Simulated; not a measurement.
## Single-point calculation, with input and output: SrCoO3 (part 2 of 2)

SrCoO3 (Pm-3m, 5 atoms in the cell); DFT PBE+U, scalar-relativistic, plane waves, PAW, Ueff = 3 eV on Co atom 2 d, spin-polarised; cutoff 420 eV, 5×5×5 k-mesh, Gaussian smearing of 0.05 eV, collinear spins. The structure derives from an entry of the Crystallography Open Database. It belongs to a series of runs on one base structure; here: random orbitals: random, more filling.

**What the program printed, continued**
```
SCF iter  43: F=—  HF=-10371.541013 eV  |F-HF|=—  |Δ(HF+E_count)|=   1.57e-2  Δρ=5.19e-3 (↑3.96e-3 ↓5.19e-3)  dr2=2.91e-3  dr2_m=9.49e-3  M=2.797 μB ∫|m|=2.944 μB  β_m=0.96  ethr=6.82e-8  ⟨swp⟩=4.1  Hψ=10683  notcnv=0  defer=321
SCF iter  44: F=—  HF=-10371.495254 eV  |F-HF|=—  |Δ(HF+E_count)|=   4.58e-2  Δρ=2.63e-2 (↑1.26e-2 ↓2.63e-2)  dr2=1.44e-1  dr2_m=1.68e-1  M=2.733 μB ∫|m|=2.900 μB  β_m=0.56  ethr=6.82e-8  ⟨swp⟩=4.3  Hψ=11242  notcnv=0  defer=322  recentre
SCF iter  45: F=—  HF=-10371.502975 eV  |F-HF|=—  |Δ(HF+E_count)|=   7.72e-3  Δρ=2.38e-2 (↑1.22e-2 ↓2.38e-2)  dr2=1.10e-1  dr2_m=1.45e-1  M=2.718 μB ∫|m|=2.891 μB  β_m=0.58  ethr=6.82e-8  ⟨swp⟩=2.6  Hψ=7131  notcnv=0  defer=310
SCF iter  46: F=—  HF=-10371.516667 eV  |F-HF|=—  |Δ(HF+E_count)|=   1.37e-2  Δρ=2.09e-2 (↑1.21e-2 ↓2.09e-2)  dr2=7.29e-2  dr2_m=1.23e-1  M=2.696 μB ∫|m|=2.870 μB  β_m=0.79  ethr=6.82e-8  ⟨swp⟩=3.1  Hψ=9255  notcnv=0  defer=310
SCF iter  47: F=—  HF=-10371.510744 eV  |F-HF|=—  |Δ(HF+E_count)|=   5.92e-3  Δρ=2.26e-2 (↑1.26e-2 ↓2.26e-2)  dr2=8.98e-2  dr2_m=1.39e-1  M=2.706 μB ∫|m|=2.874 μB  β_m=0.89  ethr=6.82e-8  ⟨swp⟩=3.1  Hψ=7801  notcnv=0  defer=310
SCF iter  48: F=—  HF=-10371.523426 eV  |F-HF|=—  |Δ(HF+E_count)|=   1.27e-2  Δρ=2.00e-2 (↑1.17e-2 ↓2.00e-2)  dr2=6.69e-2  dr2_m=1.14e-1  M=2.690 μB ∫|m|=2.863 μB  ethr=6.82e-8  ⟨swp⟩=8.8  Hψ=19135  notcnv=0
Mixer restart at iter 48: flushing history
iteration 48: the SCF's residuals had fallen too slowly under its mixing. It goes on by minimising its free energy, and can end on another state than longer mixing would; under `scf.algorithm: density_mixing` no SCF does so, but by `scf.convergence.dm_fallback`
SCF iter  49: F=—  HF=-10371.558485 eV  |F-HF|=—  |Δ(HF+E_count)|=   3.51e-2  Δρ=6.34e-3 (↑6.34e-3 ↓4.39e-3)  dr2=9.08e-3  dr2_m=1.11e-2  M=2.580 μB ∫|m|=2.795 μB  ethr=6.82e-8  ⟨swp⟩=5.0  Hψ=26116  notcnv=0
SCF iter  50: F=—  HF=-10371.610847 eV  |F-HF|=—  |Δ(HF+E_count)|=   5.24e-2  Δρ=7.18e-3 (↑3.83e-3 ↓7.18e-3)  dr2=5.47e-2  dr2_m=1.88e-3  M=2.088 μB ∫|m|=2.469 μB  ethr=6.82e-8  ⟨swp⟩=5.6  Hψ=23866  notcnv=0
SCF iter  51: F=—  HF=-10371.608903 eV  |F-HF|=—  |Δ(HF+E_count)|=   1.94e-3  Δρ=3.27e-4 (↑3.17e-4 ↓3.27e-4)  dr2=9.68e-5  dr2_m=1.52e-5  M=2.088 μB ∫|m|=2.471 μB  ethr=6.82e-8  ⟨swp⟩=4.8  Hψ=21292  notcnv=0
SCF iter  52: F=—  HF=-10371.608994 eV  |F-HF|=—  |Δ(HF+E_count)|=   9.04e-5  Δρ=4.89e-5 (↑4.75e-5 ↓4.89e-5)  dr2=1.99e-6  dr2_m=2.50e-7  M=2.088 μB ∫|m|=2.470 μB  ethr=6.82e-8  ⟨swp⟩=3.0  Hψ=14202  notcnv=0
SCF iter  53: F=—  HF=-10371.608997 eV  |F-HF|=—  |Δ(HF+E_count)|=   3.22e-6  Δρ=1.21e-5 (↑1.21e-5 ↓1.14e-5)  dr2=1.17e-7  dr2_m=4.59e-9  M=2.088 μB ∫|m|=2.470 μB  ethr=4.43e-9  ⟨swp⟩=2.0  Hψ=12559  notcnv=0
SCF iter  54: F=-10371.608997 eV  HF=-10371.608997 eV  |F-HF|=6.03e-9  |Δ(HF+E_count)|=   4.02e-8  Δρ=2.82e-6 (↑2.39e-6 ↓2.82e-6)  dr2=7.77e-9  dr2_m=3.87e-10  M=2.088 μB ∫|m|=2.470 μB  ethr=2.22e-10  ⟨swp⟩=2.6  Hψ=13498  notcnv=0
SCF iter  55: F=-10371.608997 eV  HF=-10371.608997 eV  |F-HF|=6.04e-9  |Δ(HF+E_count)|=  1.82e-12  Δρ=2.82e-6 (↑2.39e-6 ↓2.82e-6)  dr2=7.78e-9  dr2_m=3.87e-10  M=2.088 μB ∫|m|=2.470 μB  ethr=1.73e-11  ⟨swp⟩=1.9  Hψ=12624  notcnv=0
WARN: hamiltonian.hubbard: on 1 of 2 specified blocks the occupation matrix of this SCF's result fails the test of the specified filling. At site 1 ↓ (sites count from 0 in the list of atoms of the cell that this SCF solves) the least filled combination of the orbitals specified full has occupation 0.689, and the fullest combination of the orbitals specified empty has occupation 0.721; the filling counts as kept where the first is at least 0.75 and exceeds the second by more than 0.25. The state of this SCF's result may not hold the specified filling, though these bounds can also misjudge a state that does. This warning does not say which state is lower in energy, or whether the specified filling is a self-consistent state at all; see hamiltonian.hubbard.sites[].starting_ns, Limitations, and scf.initial_density.shell_occupations in the input reference
SCF 1 converged in 55 iterations: F = -10371.608997 eV  dr2 = 7.78e-9
  greatest PAW one-centre occupation: 1.001 electrons in one spin orbital (limit 2), on the Co atom at site 1 (counted from 0), in its partial waves of l = 0
```

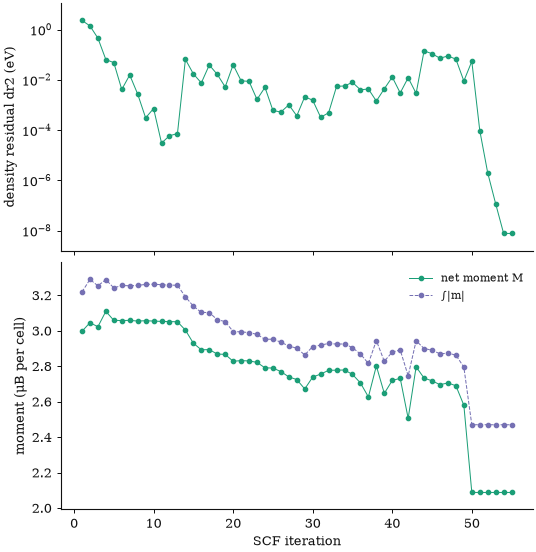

Fig. 1: Convergence of the self-consistent field: density residual dr2 and magnetic moment against the SCF iteration. The residual falls unevenly and jumps up by a factor of two or more 13 times on the way down. The net moment goes from 3.0 to 2.1 μB per cell.

```
SCF converged after 55 iterations
Stability not told: the SCF's own minimisation came to no verdict on its close; the lowest value that the minimisation read is 4.7e-2 (residual 1.2e-3): no lower mode is shown, and none is ruled out
Magnetization: 2.0880 μB (23.5440 up, 21.4560 down)
Absolute magnetization: 2.4915 μB (∫|ρ↑−ρ↓|, with the PAW one-centre terms)
Spin contamination: 0.1741 ħ² per cell (⟨S²⟩ above its minimum at these occupations)
Per-site moments (μB) at R_I (Å): [(0.008225553037421764, 1.1168195199773654), (1.8658167104684542, 0.7897106559375), (0.03977043846735666, 0.7897106559375), (-0.02895797133930396, 0.7897106559375), (0.03975871650832356, 0.7897106559375)]
Free energy (F): -10371.608997 eV
Harris-Foulkes:  -10371.608997 eV  (|F-HF|=6.04e-9)
Internal energy: -10371.607723 eV  (E = F + TS)
E sigma→0 (E₀):  -10371.608360 eV
Entropy (-TS):   -0.001274 eV (-0.255 meV/atom)
Fermi energy:    10.231410 eV
--- Per-component energies (eV) ---
  E_band       = -408.176971
  E_kinetic    = 1217.131830
  E_local      = -5358.492946  (includes V_loc(G=0)·N_el)
  E_nonlocal   = 795.505081
  E_hartree    = 2107.342772
  E_xc         = -553.619353
  E_vxc        = -649.657085  (∫ρ·V_xc dr)
  E_hubbard    = 1.805391  (on-site DFT+U / exact-exchange correction)
  E_vhub       = -7.075174  (the Hubbard potential's part of the band-sum identity)
  E_paw        = -4675.647685  (= ΣΔE_a)
  E_vpaw       = -620.276755  (= ΣTr[D̂ρ^β])
  E_aug_tail   = 0.007239  (compensation charges beyond the density's cutoff)
  E_ewald      = -3905.640052
  E_smearing   = -0.001274  (= −TS)
  E_closure    = 0.000000  (closes the sum)
  Σ components = -10371.608997   (vs F -10371.608997, Δ=0.00e0)
--- Specified on-site occupations, and those of the state reported ---
  electrons in the specified blocks: 5.9000 specified, 7.1240 found
  site 1 (l=d) ↓: largest change of an orbital's occupation 0.7114; electrons 1.0500 specified, 2.5997 found; spectral distance 0.8484
  site 1 (l=d) ↑: largest change of an orbital's occupation 0.2068; electrons 4.8500 specified, 4.5242 found; spectral distance 0.2929
--- Forces (eV/Å), atoms counted from 1 ---
  atom   1  Sr     0.00000000     0.00000000     0.00000000
  atom   2  Co     0.00000000     0.00000000     0.00000000
  atom   3  O      0.00000000     0.00000000     0.00000000
  atom   4  O      0.00000000     0.00000000     0.00000000
  atom   5  O      0.00000000     0.00000000     0.00000000
  max |Σ_I F_I| component: 0.00e0 eV/Å
--- Stress (GPa, compression-positive) ---
        4.093877      -0.000141       0.000145
       -0.000191       0.978901      -0.247500
        0.000212      -0.247508       0.978340
  P = ⅓ Tr σ = 2.0170 GPa (20.170 kbar)
--- Band table (eV; the first three rows and the last of 126) ---
  k-point 0 ↑: bands = ["-87.0373", "-50.6815", "-50.2001", "-49.8308", "-22.0650", "-7.9661", "-6.5275", "-6.3665", "-4.0970", "-4.0865", "-4.0581", "5.1156", "5.7189", "6.1194", "6.2202", "6.2547", "6.3199", "7.3895", "7.4988", "8.8632", "8.8806", "8.9418", "9.6402", "9.6950", "9.7264", "15.9667", "16.0200", "16.9932", "18.6075", "18.6797"]
  k-point 1 ↑: bands = ["-87.0373", "-50.6817", "-50.2001", "-49.8309", "-22.0540", "-7.9397", "-6.6353", "-6.3794", "-4.0726", "-4.0490", "-3.8487", "5.0012", "5.0145", "5.4556", "6.1066", "6.2777", "6.4035", "7.4699", "7.8668", "8.6131", "8.9531", "8.9889", "9.6038", "9.6416", "9.8436", "16.6184", "16.6826", "17.9044", "18.7115", "19.1820"]
  k-point 2 ↑: bands = ["-87.0374", "-50.6819", "-50.2000", "-49.8311", "-22.0360", "-7.9545", "-6.7130", "-6.3640", "-4.0326", "-4.0089", "-3.5582", "3.9166", "4.8587", "5.1833", "6.0477", "6.2725", "6.3279", "7.4737", "7.6107", "8.2006", "9.1288", "9.1818", "9.4580", "9.5458", "10.3774", "17.7188", "17.9430", "18.8289", "20.0527", "20.1029"]
  k-point 62 ↓: bands = ["-84.5950", "-48.0578", "-47.8316", "-47.6821", "-22.0100", "-7.6048", "-6.6604", "-6.4122", "-4.1110", "-3.8564", "-3.7134", "4.7180", "5.6943", "5.9397", "6.0326", "7.0234", "7.0262", "8.8538", "9.0559", "9.4628", "9.8895", "10.0400", "11.4922", "12.3943", "13.4787", "18.4521", "18.5591", "19.1014", "19.5880", "19.9101"]
Occupation matrices written to [file]
--- Löwdin populations: 5 sites ---
  site symbol       q [e]    m [muB]
     0     Sr      8.2936     0.0086
     1     Co     15.6752     1.9125
     2      O      6.8831     0.0804
     3      O      6.9149    -0.0093
     4      O      6.8831     0.0804
  spilling = 0.007781 (of n_electrons = 45.000000)
--- Occupation matrices: 1 shell (run DFT+U table (all-electron-ortho-atomic); ε = 2.00e-2, under-converged) ---
  Co1 d_3D: site group Oh (m-3m)
  Co1 d_3D up     Tr n = 4.5242  λ = 0.763 0.768 0.997 0.998 0.998  [2× z2 0.50 (Eg 1.00) Eg(1.00) | 3× xz 0.33 (T2g 1.00) T2g(1.00)]
  Co1 d_3D dn     Tr n = 2.5997  λ = 0.275 0.301 0.315 0.719 0.990  [xz 0.50 (T2g 1.00) T2g(1.00) | 2× z2 0.48 (Eg 0.94) Eg(0.94) | yz 0.87 (T2g 0.87) T2g(0.87) | xy 0.50 (T2g 1.00) T2g(1.00)]
  specified occupation → Co1 d_3D up: matrix, ‖Δ‖_F = 0.2929, Tr Δ = +0.3258, displaced = 0.2457, d_λ = 0.2929; orbital distance = 0.0000
  specified occupation → Co1 d_3D dn: matrix, ‖Δ‖_F = 1.1363, Tr Δ = -1.5497, displaced = 1.1794, d_λ = 0.8484; orbital distance = 0.9276
  Tr n, λ and their labels are of the run-group-symmetrised matrices; stabiliser: 8 of 96 elements of G0×{1,Θ} (closed), max defect 7.8e-4 at τ = 5.1e-3
```

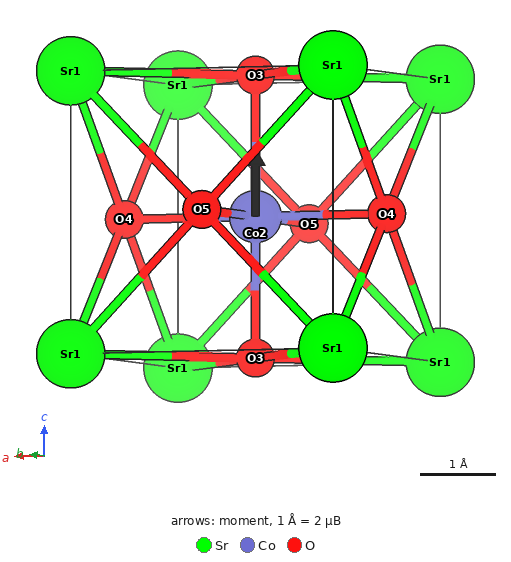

Fig. 2: Magnetic moments of the sites as black arrows (ball-and-stick view of the cell of the calculation, seen at an oblique angle; atoms are numbered from 1 in the order of the input); small moments hardly show. The run is collinear, so the axis drawn is arbitrary. Site moments: Co2 (1.87 μB). They are counted near the atoms and needn't add up to the moment of the cell.

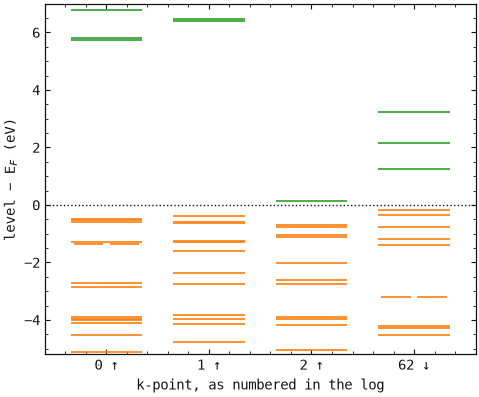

Fig. 3: Kohn–Sham levels near the Fermi level (dotted) at the few k-points that the log prints; levels within 0.02 eV of each other stand side by side. The system is metallic on the full mesh.

The run was set up as follows.

**The input**
```yaml
crystal:
  lattice:
    - [3.82890015, 0.0, 0.0]
    - [0.0, 3.82890015, 0.0]
    - [0.0, 0.0, 3.82890015]
  atoms:
    - { symbol: Sr, position: [0.0, 0.0, 0.0] }
    - { symbol: Co, position: [0.5, 0.5, 0.5], spin: 4.0 }
    - { symbol: O, position: [0.5, 0.5, 0.0] }
    - { symbol: O, position: [0.0, 0.5, 0.5] }
    - { symbol: O, position: [0.5, 0.0, 0.5] }
basis:
  ecutwfc: 420
  ecutrho_ratio: 4
kpoints:
  mp_grid: { grid: [5, 5, 5] }
hamiltonian:
  xc: pbe
  hubbard:
    sites:
      - { site: 1, l: d, u_eff: 3.0, starting_ns: [{ spin: up, occupation_matrix: s1up }, { spin: down, occupation_matrix: s1down }] }
    occupation_matrices:
      s1up:
        matrix:
          - [0.97, 0.0, 0.0, 0.0, 0.0]
          - [0.0, 0.97, 0.0, 0.0, 0.0]
          - [0.0, 0.0, 0.97, 0.0, 0.0]
          - [0.0, 0.0, 0.0, 0.97, 0.0]
          - [0.0, 0.0, 0.0, 0.0, 0.97]
      s1down:
        matrix:
          - [0.03598, 0.02581, -0.02581, -0.04917, -0.10571]
          - [0.02581, 0.0617, -0.0417, -0.07943, -0.17077]
          - [-0.02581, -0.0417, 0.0617, 0.07943, 0.17077]
          - [-0.04917, -0.07943, 0.07943, 0.17129, 0.32527]
          - [-0.10571, -0.17077, 0.17077, 0.32527, 0.71933]
    ns_hold: { iters: 12 }
scf:
  occupations: { method: gaussian, width: 0.05 }
  lower_state_search: "off"
  max_iter: 150
output:
  forces: true
  stress: true
  eigenvalues: true
  populations: true
  hubbard: { sites: [{ site: 1, l: d }] }
magnetization:
  spin_polarized: true
```

Command:
```bash
dft run input.yaml --threads 4 --pin off --max-ram 6144MiB --backend cpu --events-out ev --progress --plain --runs-dir out
```

**Summary**

| quantity | value |
| --- | --- |
| outcome | converged |
| space group (tolerance 0.01 Å) | Pm-3m (221) |
| electrons treated | 45 |
| free energy | −10371.6090 eV |
| Fermi energy | 10.231 eV |
| gap on the k-point mesh | none (metallic) |
| net moment of the cell | 2.09 μB |
| integrated absolute moment | 2.49 μB |
| pressure | 2.02 GPa |
| largest force (length of the vector) | under 0.001 eV/Å |
| hardware | 4 threads of INTEL XEON PLATINUM @ 2.10GHz (Emerald Rapids), 24 GiB of memory available, shared host |
| wall time | 27 s (CPU time 1.7 min) |
| peak memory | 0.91 GiB |

**Remarks**

Warnings of the run: the typed occupations were not kept; the occupation matrices lower the symmetry.
